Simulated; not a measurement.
Geometry relaxation, with input and output: In3Ga12N16 (charge −1) (part 3 of 3)

Continued. System: In3Ga12N16 (defect cell, 31 atoms in the cell, total charge −1). Method: DFT PBE, scalar-relativistic, plane waves, PAW, spin-polarised; cutoff 420 eV, 3×3×2 k-mesh, Gaussian smearing of 0.01 eV, collinear spins. The structure derives from a Materials Project entry. It belongs to a series of runs on one base structure; here: In vacancy (site a), charge -1, atoms relaxed at the host's cell.

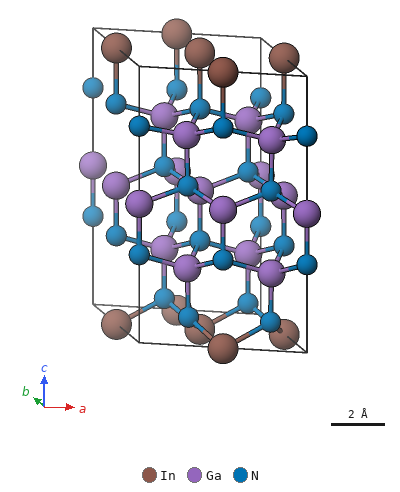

Figure 1. The geometry at step 3 of the log (ball-and-stick view of the cell of the calculation, seen slightly off an axis).

Output, continued
```
--- Relaxed structure (4 steps of the walk, 4 accepted, 0 SCFs on fresh bases) ---
  F+E_penalty+E_count = -68328.03659993 eV   max|allowed force component| = 1.914e-2 eV/Å
  atoms:
    - { symbol: In, position: [0.49873517069380535, -0.002529658612389213, 0.9963642079531709] }
    - { symbol: In, position: [0.0025296586123892406, 0.5012648293061945, 0.9963642079531709] }
    - { symbol: In, position: [0.4987351706938054, 0.5012648293061946, 0.9963642079531709] }
    - { symbol: Ga, position: [0.8337938411786964, 0.16620615882130363, 0.2584989641721137] }
    - { symbol: Ga, position: [0.3324123176426073, 0.16620615882130363, 0.2584989641721137] }
    - { symbol: Ga, position: [0.8337938411786963, 0.6675876823573925, 0.2584989641721137] }
    - { symbol: Ga, position: [0.33333333333333337, 0.6666666666666666, 0.2593483593578855] }
    - { symbol: Ga, position: [0.8370255732045535, 0.16297442679544627, 0.7406692824269928] }
    - { symbol: Ga, position: [0.3259488535908929, 0.16297442679544644, 0.7406692824269928] }
    - { symbol: Ga, position: [0.8370255732045535, 0.674051146409107, 0.7406692824269928] }
    - { symbol: Ga, position: [0.33333333333333337, 0.6666666666666666, 0.7386548423782608] }
    - { symbol: Ga, position: [-1.3724160783909212e-18, -1.4353891123286925e-17, 0.5019202896553124] }
    - { symbol: Ga, position: [0.5004854711528428, 0.0009709423056854793, 0.4992080542109354] }
    - { symbol: Ga, position: [-0.0009709423056854793, 0.4995145288471571, 0.4992080542109354] }
    - { symbol: Ga, position: [0.5004854711528427, 0.4995145288471571, 0.4992080542109354] }
    - { symbol: N, position: [0.8288498932379535, 0.1711501067620464, 0.08129916856535564] }
    - { symbol: N, position: [0.3423002135240928, 0.17115010676204637, 0.08129916856535564] }
    - { symbol: N, position: [0.8288498932379535, 0.6576997864759071, 0.08129916856535564] }
    - { symbol: N, position: [0.33333333333333337, 0.6666666666666666, 0.07991356459883618] }
    - { symbol: N, position: [0.8322924509557021, 0.1677075490442979, 0.5553056128631443] }
    - { symbol: N, position: [0.33541509808859593, 0.16770754904429797, 0.5553056128631443] }
    - { symbol: N, position: [0.8322924509557021, 0.6645849019114041, 0.5553056128631443] }
    - { symbol: N, position: [0.33333333333333337, 0.6666666666666666, 0.5565329539366509] }
    - { symbol: N, position: [-1.3724160783909212e-18, -1.4353891123286925e-17, 0.3178298197444883] }
    - { symbol: N, position: [0.4993699244274771, -0.0012601511450459901, 0.31783065002709376] }
    - { symbol: N, position: [0.0012601511450459901, 0.5006300755725229, 0.31783065002709376] }
    - { symbol: N, position: [0.49936992442747696, 0.5006300755725228, 0.31783065002709376] }
    - { symbol: N, position: [-1.3724160783909212e-18, -1.4353891123286925e-17, 0.7836049656442786] }
    - { symbol: N, position: [0.5000101512668278, 2.0302533655536248e-5, 0.7945217727759549] }
    - { symbol: N, position: [-2.0302533655536248e-5, 0.49998984873317226, 0.7945217727759549] }
    - { symbol: N, position: [0.5000101512668278, 0.49998984873317226, 0.7945217727759549] }
--- Löwdin populations: 31 sites ---
  site symbol       q [e]    m [muB]
     0     In     12.0988    -0.0334
     1     In     12.0988    -0.0334
     2     In     12.0988    -0.0334
     3     Ga     12.2607    -0.0139
     4     Ga     12.2607    -0.0139
     5     Ga     12.2607    -0.0139
     6     Ga     12.2588     0.0002
     7     Ga     12.2847    -0.0040
     8     Ga     12.2847    -0.0040
     9     Ga     12.2847    -0.0040
    10     Ga     12.2917    -0.0012
    11     Ga     12.2587    -0.0009
    12     Ga     12.2678    -0.0015
    13     Ga     12.2678    -0.0015
    14     Ga     12.2678    -0.0015
    15      N      5.6793     0.6433
    16      N      5.6793     0.6433
    17      N      5.6793     0.6433
    18      N      5.8568     0.0127
    19      N      5.7407     0.0136
    20      N      5.7407     0.0136
    21      N      5.7407     0.0136
    22      N      5.7381    -0.0013
    23      N      5.7228     0.0392
    24      N      5.7381     0.0103
    25      N      5.7381     0.0103
    26      N      5.7381     0.0103
    27      N      5.7517     0.1189
    28      N      5.7564    -0.0039
    29      N      5.7564    -0.0039
    30      N      5.7564    -0.0039
  spilling = 0.002326 (of n_electrons = 276.000000)
```

File populations.tsv
```
# site	symbol	l	j	q_up	q_dn
# orbitals = lowdin
# n_electrons = 276.000000
# spilling = 0.002326
0	In	0_5S	-	0.386156	0.397062
0	In	1_5P	-	0.660649	0.688625
0	In	2_4D	-	4.985855	4.980414
1	In	0_5S	-	0.386156	0.397062
1	In	1_5P	-	0.660649	0.688625
1	In	2_4D	-	4.985855	4.980414
2	In	0_5S	-	0.386156	0.397062
2	In	1_5P	-	0.660649	0.688625
2	In	2_4D	-	4.985855	4.980414
3	Ga	0_4S	-	0.427064	0.431931
3	Ga	1_4P	-	0.705072	0.716142
3	Ga	2_3D	-	4.991245	4.989243
4	Ga	0_4S	-	0.427064	0.431931
4	Ga	1_4P	-	0.705072	0.716142
4	Ga	2_3D	-	4.991245	4.989243
5	Ga	0_4S	-	0.427064	0.431931
5	Ga	1_4P	-	0.705072	0.716142
5	Ga	2_3D	-	4.991245	4.989243
6	Ga	0_4S	-	0.427689	0.427999
6	Ga	1_4P	-	0.710928	0.710494
6	Ga	2_3D	-	4.990882	4.990761
7	Ga	0_4S	-	0.431087	0.432357
7	Ga	1_4P	-	0.718330	0.721576
7	Ga	2_3D	-	4.990910	4.990409
8	Ga	0_4S	-	0.431087	0.432357
8	Ga	1_4P	-	0.718330	0.721576
8	Ga	2_3D	-	4.990910	4.990409
9	Ga	0_4S	-	0.431087	0.432357
9	Ga	1_4P	-	0.718330	0.721576
9	Ga	2_3D	-	4.990910	4.990409
10	Ga	0_4S	-	0.432965	0.433320
10	Ga	1_4P	-	0.721097	0.721961
10	Ga	2_3D	-	4.991157	4.991164
11	Ga	0_4S	-	0.430332	0.431237
11	Ga	1_4P	-	0.706943	0.707088
11	Ga	2_3D	-	4.991635	4.991468
12	Ga	0_4S	-	0.429256	0.430083
12	Ga	1_4P	-	0.712838	0.713684
12	Ga	2_3D	-	4.991033	4.990907
13	Ga	0_4S	-	0.429256	0.430083
13	Ga	1_4P	-	0.712838	0.713684
13	Ga	2_3D	-	4.991033	4.990907
14	Ga	0_4S	-	0.429256	0.430083
14	Ga	1_4P	-	0.712838	0.713684
14	Ga	2_3D	-	4.991033	4.990907
15	N	0_2S	-	0.779114	0.764920
15	N	1_2P	-	2.382189	1.753093
16	N	0_2S	-	0.779114	0.764920
16	N	1_2P	-	2.382189	1.753093
17	N	0_2S	-	0.779114	0.764920
17	N	1_2P	-	2.382189	1.753093
18	N	0_2S	-	0.733785	0.733901
18	N	1_2P	-	2.200963	2.188124
19	N	0_2S	-	0.725853	0.725662
19	N	1_2P	-	2.151335	2.137893
20	N	0_2S	-	0.725853	0.725662
20	N	1_2P	-	2.151335	2.137893
21	N	0_2S	-	0.725853	0.725662
21	N	1_2P	-	2.151335	2.137893
22	N	0_2S	-	0.723451	0.724000
22	N	1_2P	-	2.144949	2.145659
23	N	0_2S	-	0.727133	0.724106
23	N	1_2P	-	2.153879	2.117723
24	N	0_2S	-	0.724061	0.725085
24	N	1_2P	-	2.150132	2.138853
25	N	0_2S	-	0.724061	0.725085
25	N	1_2P	-	2.150132	2.138853
26	N	0_2S	-	0.724061	0.725085
26	N	1_2P	-	2.150132	2.138853
27	N	0_2S	-	0.730312	0.725349
27	N	1_2P	-	2.204988	2.091002
28	N	0_2S	-	0.735202	0.735884
28	N	1_2P	-	2.141057	2.144297
29	N	0_2S	-	0.735202	0.735884
29	N	1_2P	-	2.141057	2.144297
30	N	0_2S	-	0.735202	0.735884
30	N	1_2P	-	2.141057	2.144297
```

Trajectory as extended XYZ (Å, eV, eV/Å), 4 frames, from step=1 to step=4
```
31
Lattice="-3.3035 5.7219 0.0000 -3.3035 -5.7219 0.0000 0.0000 0.0000 10.8308" Properties=species:S:1:pos:R:3:forces:R:3 step=1 energy=-68327.92696
In   -1.6352    2.8705   10.8017   -0.1337  -0.0772   0.1090
In   -1.6683   -2.8514   10.8017    0.1337  -0.0772   0.1090
In   -3.3035   -0.0191   10.8017    0.0000   0.1544   0.1090
Ga   -3.3035    3.8195    2.8141    0.0000  -0.0384  -0.3400
Ga   -1.6475    0.9512    2.8141   -0.0332   0.0192  -0.3400
Ga   -4.9595    0.9512    2.8141    0.0332   0.0192  -0.3400
Ga   -3.3035   -1.9073    2.8216    0.0000   0.0000  -0.1829
Ga   -3.3035    3.8001    8.0061    0.0000   0.9319   0.1903
Ga   -1.6643    0.9609    8.0061    0.8070  -0.4659   0.1903
Ga   -4.9427    0.9609    8.0061   -0.8070  -0.4659   0.1903
Ga   -3.3035   -1.9073    7.9942    0.0000   0.0000   0.1374
Ga    0.0000    0.0000    5.4191    0.0000   0.0000   0.4480
Ga   -1.6489    2.8626    5.4058   -0.1818  -0.1050  -0.0050
Ga   -1.6546   -2.8593    5.4058    0.1818  -0.1050  -0.0050
Ga   -3.3035   -0.0033    5.4058    0.0000   0.2100  -0.0050
N    -3.3035    3.7623    0.8857    0.0000   0.0497   0.0694
N    -1.6970    0.9798    0.8857    0.0430  -0.0248   0.0694
N    -4.9100    0.9798    0.8857   -0.0430  -0.0248   0.0694
N    -3.3035   -1.9073    0.8753    0.0000   0.0000   0.0442
N    -3.3035    3.8065    6.0211    0.0000  -0.2236  -0.2826
N    -1.6587    0.9577    6.0211   -0.1936   0.1118  -0.2826
N    -4.9483    0.9577    6.0211    0.1936   0.1118  -0.2826
N    -3.3035   -1.9073    6.0305    0.0000   0.0000  -0.0095
N     0.0000    0.0000    3.4400    0.0000   0.0000   0.1256
N    -1.6475    2.8634    3.4446    0.0729   0.0421   0.1044
N    -1.6560   -2.8585    3.4446   -0.0729   0.0421   0.1044
N    -3.3035   -0.0049    3.4446    0.0000  -0.0841   0.1044
N     0.0000    0.0000    8.3912    0.0000   0.0000   0.1338
N    -1.6508    2.8615    8.6157    0.0165   0.0095  -0.0776
N    -1.6527   -2.8604    8.6157   -0.0165   0.0095  -0.0776
N    -3.3035   -0.0011    8.6157    0.0000  -0.0191  -0.0776
31
Lattice="-3.3035 5.7219 0.0000 -3.3035 -5.7219 0.0000 0.0000 0.0000 10.8308" Properties=species:S:1:pos:R:3:forces:R:3 step=2 energy=-68328.01816
In   -1.6462    2.8641   10.7987    0.0915   0.0528  -0.0758
In   -1.6573   -2.8577   10.7987   -0.0915   0.0528  -0.0758
In   -3.3035   -0.0064   10.7987    0.0000  -0.1056  -0.0758
Ga   -3.3035    3.8242    2.7989    0.0000   0.0143  -0.0422
Ga   -1.6434    0.9488    2.7989    0.0124  -0.0072  -0.0422
Ga   -4.9636    0.9488    2.7989   -0.0124  -0.0072  -0.0422
Ga   -3.3035   -1.9073    2.7999    0.0000   0.0000  -0.0253
Ga   -3.3035    3.8361    8.0205    0.0000   0.3057   0.0873
Ga   -1.6331    0.9429    8.0205    0.2648  -0.1529   0.0873
Ga   -4.9739    0.9429    8.0205   -0.2648  -0.1529   0.0873
Ga   -3.3035   -1.9073    7.9949    0.0000   0.0000   0.1104
Ga    0.0000    0.0000    5.4539    0.0000   0.0000   0.0307
Ga   -1.6538    2.8598    5.3999   -0.0583  -0.0337   0.0706
Ga   -1.6498   -2.8621    5.3999    0.0583  -0.0337   0.0706
Ga   -3.3035    0.0023    5.3999    0.0000   0.0673   0.0706
N    -3.3035    3.7796    0.8745    0.0000  -0.0065   0.0965
N    -1.6821    0.9712    0.8745   -0.0056   0.0033   0.0965
N    -4.9250    0.9712    0.8745    0.0056   0.0033   0.0965
N    -3.3035   -1.9073    0.8555    0.0000   0.0000   0.0649
N    -3.3035    3.7975    6.0253    0.0000   0.0100  -0.1677
N    -1.6665    0.9622    6.0253    0.0086  -0.0050  -0.1677
N    -4.9405    0.9622    6.0253   -0.0086  -0.0050  -0.1677
N    -3.3035   -1.9073    6.0263    0.0000   0.0000  -0.0366
N     0.0000    0.0000    3.4643    0.0000   0.0000  -0.1403
N    -1.6455    2.8645    3.4371    0.0041   0.0024   0.0073
N    -1.6580   -2.8573    3.4371   -0.0041   0.0024   0.0073
N    -3.3035   -0.0072    3.4371    0.0000  -0.0048   0.0073
N     0.0000    0.0000    8.4795    0.0000   0.0000  -0.1128
N    -1.6550    2.8591    8.6059    0.0647   0.0374   0.0605
N    -1.6486   -2.8628    8.6059   -0.0647   0.0374   0.0605
N    -3.3035    0.0037    8.6059    0.0000  -0.0747   0.0605
31
Lattice="-3.3035 5.7219 0.0000 -3.3035 -5.7219 0.0000 0.0000 0.0000 10.8308" Properties=species:S:1:pos:R:3:forces:R:3 step=3 energy=-68328.03323
In   -1.6407    2.8673   10.7968    0.0003   0.0002  -0.0694
In   -1.6628   -2.8545   10.7968   -0.0003   0.0002  -0.0694
In   -3.3035   -0.0128   10.7968    0.0000  -0.0004  -0.0694
Ga   -3.3035    3.8221    2.7968    0.0000   0.0047   0.0218
Ga   -1.6452    0.9499    2.7968    0.0041  -0.0024   0.0218
Ga   -4.9618    0.9499    2.7968   -0.0041  -0.0024   0.0218
Ga   -3.3035   -1.9073    2.8050    0.0000   0.0000   0.0348
Ga   -3.3035    3.8496    8.0207    0.0000   0.0874   0.0377
Ga   -1.6214    0.9361    8.0207    0.0757  -0.0437   0.0377
Ga   -4.9856    0.9361    8.0207   -0.0757  -0.0437   0.0377
Ga   -3.3035   -1.9073    8.0022    0.0000   0.0000   0.0057
Ga    0.0000    0.0000    5.4432    0.0000   0.0000  -0.0106
Ga   -1.6556    2.8587    5.4038   -0.0088  -0.0051   0.0392
Ga   -1.6479   -2.8632    5.4038    0.0088  -0.0051   0.0392
Ga   -3.3035    0.0045    5.4038    0.0000   0.0102   0.0392
N    -3.3035    3.7742    0.8760    0.0000  -0.0325   0.0346
N    -1.6867    0.9738    0.8760   -0.0282   0.0163   0.0346
N    -4.9203    0.9738    0.8760    0.0282   0.0163   0.0346
N    -3.3035   -1.9073    0.8634    0.0000   0.0000   0.0302
N    -3.3035    3.8009    6.0177    0.0000   0.0008  -0.0467
N    -1.6636    0.9605    6.0177    0.0007  -0.0004  -0.0467
N    -4.9434    0.9605    6.0177   -0.0007  -0.0004  -0.0467
N    -3.3035   -1.9073    6.0299    0.0000   0.0000  -0.0280
N     0.0000    0.0000    3.4506    0.0000   0.0000  -0.0602
N    -1.6459    2.8643    3.4406    0.0033   0.0019  -0.0288
N    -1.6577   -2.8575    3.4406   -0.0033   0.0019  -0.0288
N    -3.3035   -0.0068    3.4406    0.0000  -0.0038  -0.0288
N     0.0000    0.0000    8.4854    0.0000   0.0000  -0.0467
N    -1.6541    2.8596    8.6065    0.0331   0.0191   0.0368
N    -1.6494   -2.8623    8.6065   -0.0331   0.0191   0.0368
N    -3.3035    0.0027    8.6065    0.0000  -0.0382   0.0368
31
Lattice="-3.3035 5.7219 0.0000 -3.3035 -5.7219 0.0000 0.0000 0.0000 10.8308" Properties=species:S:1:pos:R:3:forces:R:3 step=4 energy=-68328.03660
In   -1.6392    2.8682   10.7914    0.0081   0.0047  -0.0112
In   -1.6643   -2.8537   10.7914   -0.0081   0.0047  -0.0112
In   -3.3035   -0.0145   10.7914    0.0000  -0.0094  -0.0112
Ga   -3.3035    3.8199    2.7998    0.0000  -0.0074   0.0137
Ga   -1.6472    0.9510    2.7998   -0.0064   0.0037   0.0137
Ga   -4.9599    0.9510    2.7998    0.0064   0.0037   0.0137
Ga   -3.3035   -1.9073    2.8090    0.0000   0.0000   0.0046
Ga   -3.3035    3.8568    8.0221    0.0000  -0.0191  -0.0137
Ga   -1.6152    0.9325    8.0221   -0.0166   0.0096  -0.0137
Ga   -4.9919    0.9325    8.0221    0.0166   0.0096  -0.0137
Ga   -3.3035   -1.9073    8.0002    0.0000   0.0000  -0.0103
Ga    0.0000    0.0000    5.4362    0.0000   0.0000   0.0007
Ga   -1.6566    2.8582    5.4068    0.0015   0.0009   0.0045
Ga   -1.6470   -2.8637    5.4068   -0.0015   0.0009   0.0045
Ga   -3.3035    0.0056    5.4068    0.0000  -0.0018   0.0045
N    -3.3035    3.7633    0.8805    0.0000  -0.0143  -0.0051
N    -1.6962    0.9793    0.8805   -0.0124   0.0072  -0.0051
N    -4.9109    0.9793    0.8805    0.0124   0.0072  -0.0051
N    -3.3035   -1.9073    0.8655    0.0000   0.0000   0.0066
N    -3.3035    3.8027    6.0144    0.0000  -0.0039   0.0069
N    -1.6621    0.9596    6.0144   -0.0033   0.0019   0.0069
N    -4.9450    0.9596    6.0144    0.0033   0.0019   0.0069
N    -3.3035   -1.9073    6.0277    0.0000   0.0000   0.0106
N     0.0000    0.0000    3.4424    0.0000   0.0000  -0.0073
N    -1.6455    2.8645    3.4424    0.0001   0.0001  -0.0110
N    -1.6580   -2.8573    3.4424   -0.0001   0.0001  -0.0110
N    -3.3035   -0.0072    3.4424    0.0000  -0.0001  -0.0110
N     0.0000    0.0000    8.4871    0.0000   0.0000   0.0163
N    -1.6519    2.8609    8.6053   -0.0069  -0.0040   0.0087
N    -1.6517   -2.8610    8.6053    0.0069  -0.0040   0.0087
N    -3.3035    0.0001    8.6053    0.0000   0.0079   0.0087
```

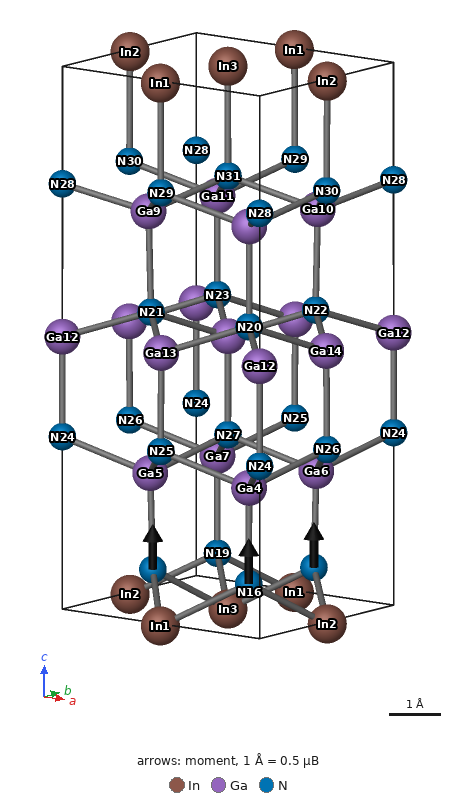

Figure 2. Magnetic moments of the sites as black arrows (ball-and-stick view of the cell of the calculation, seen slightly off an axis; atoms are numbered from 1 in the order of the input); small moments hardly show. The run is collinear, so the axis drawn is arbitrary. Site moments: N16, N17, N18 (0.46 μB); N28 (0.08 μB). They are counted near the atoms and needn't add up to the moment of the cell.

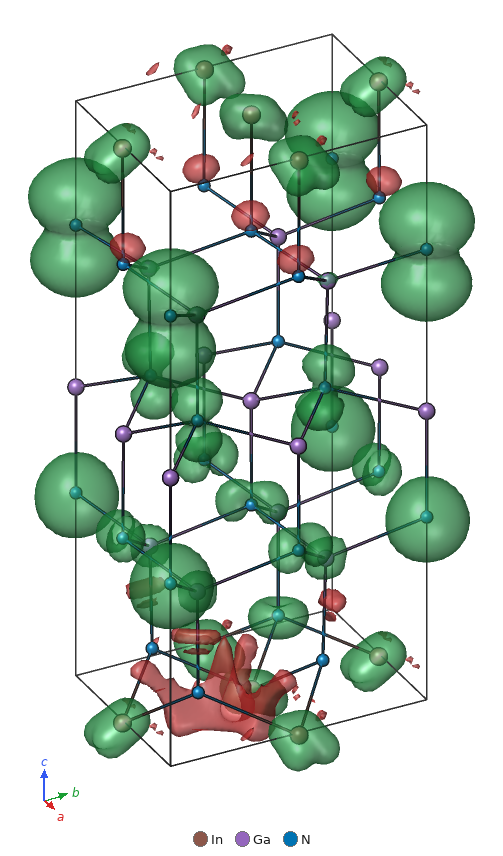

Figure 3. Isosurfaces of the magnetisation density (up minus down) at +0.005 (green) and −0.005 e/Å³ (red), seen slightly off an axis. Sticks mark near contacts. The outline is the calculation cell. The cell of the calculation (31 atoms) carries 2.0 μB net. In a PAW calculation such maps are meaningful between the atoms, not at the nuclei.

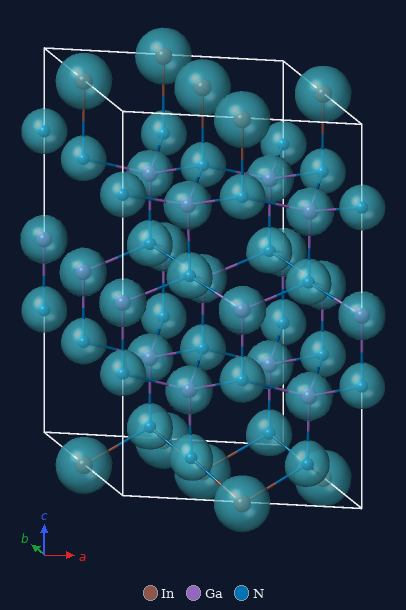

Figure 4. Isosurface of the valence charge density (pseudo) at 1.5 e/Å³ (cyan), seen slightly off an axis. Sticks mark near contacts. The outline is the calculation cell. At this value the density breaks into separate islands; it holds about 60 % of the electrons treated as valence (semicore included). It is pinched off along the Ga–N (1.92 Å), In–N (2.10 Å), Ga–N (1.96 Å) and Ga–N (2.01 Å) contacts. On the grid the lowest density along these lines, outside the cores, is 0.76 e/Å³ (Ga–N, 1.92 Å), 0.66 e/Å³ (In–N, 2.10 Å), 0.73 e/Å³ (Ga–N, 1.96 Å) and 0.65 e/Å³ (Ga–N, 2.01 Å).

Summary

| quantity | value |
| --- | --- |
| outcome | converged |
| electrons treated | 276 |
| free energy | −68328.0366 eV |
| Fermi energy | 8.642 eV |
| gap on the k-point mesh | 0.35 eV |
| net moment of the cell | 2.00 μB |
| integrated absolute moment | 2.25 μB |
| final volume | 409.46 Å³ |
| largest force (length of the vector) at the end | 0.024 eV/Å |
| hardware | 4 threads of Intel Xeon (Granite Rapids), 32 GiB of memory available, shared host |
| wall time | 52 s (CPU time 3.3 min) |
| peak memory | 1.7 GiB |

Remarks

The cell is charged and computed with a neutralising background, so its energy and pressure depend on the cell and aren't those of a real crystal.
